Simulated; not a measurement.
```
Cu
1.0
     3.84829    0.00000    0.00529
     0.00000    5.44231    0.00000
    -1.92250    1.36058    1.23573
Cu
2
Direct
  0.00000 0.50000 0.00000
  0.00000 0.00000 0.00000
```

Space group Immm; a cell that goes back to a database of computed crystals (as listed there, or changed since), not necessarily the ambient phase; computed pressure about −8 GPa in this cell; computed without spin polarisation.

Theory: DFT PBE, scalar-relativistic, plane waves, PAW.

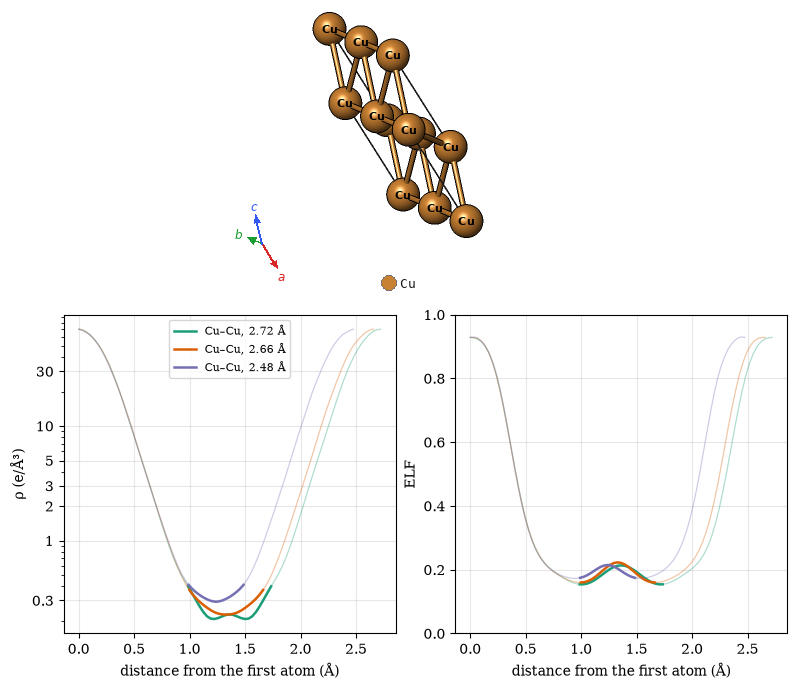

Cu. Valence electron density and ELF along straight lines between neighbouring atoms. Thin, pale parts lie inside the atomic spheres. The structure is drawn too.

Core electrons are frozen (PAW), and the valence fields are smoothed inside the atomic spheres.

> What can be read from the curves?

Cu–Cu (2.72 Å): ρ is about 0.23 e/Å³ halfway; the ELF is about 0.20 at the midpoint: no localised pair shows between them.
Cu–Cu (2.66 Å): ρ is about 0.23 e/Å³ halfway; the ELF is about 0.20 at the midpoint (no shared electron pair shows on this line).
Cu–Cu (2.48 Å): ρ at the midpoint is about 0.29 e/Å³; the ELF is about 0.20 at the midpoint: no localised pair shows between them.

Cost: the PBE cell relaxation behind this (2 atoms in its input) took 1.8 min (wall time) on 4 threads of Intel Xeon at 2.5 GHz (Skylake/Cascade Lake), with a peak memory of 0.76 GiB. The command was `dft run input.yaml --threads 4 --pin off --max-ram 8192MiB --backend cpu --events-out ev --progress --plain --runs-dir out`. The host was shared, so the time is rough. The program was a development build.
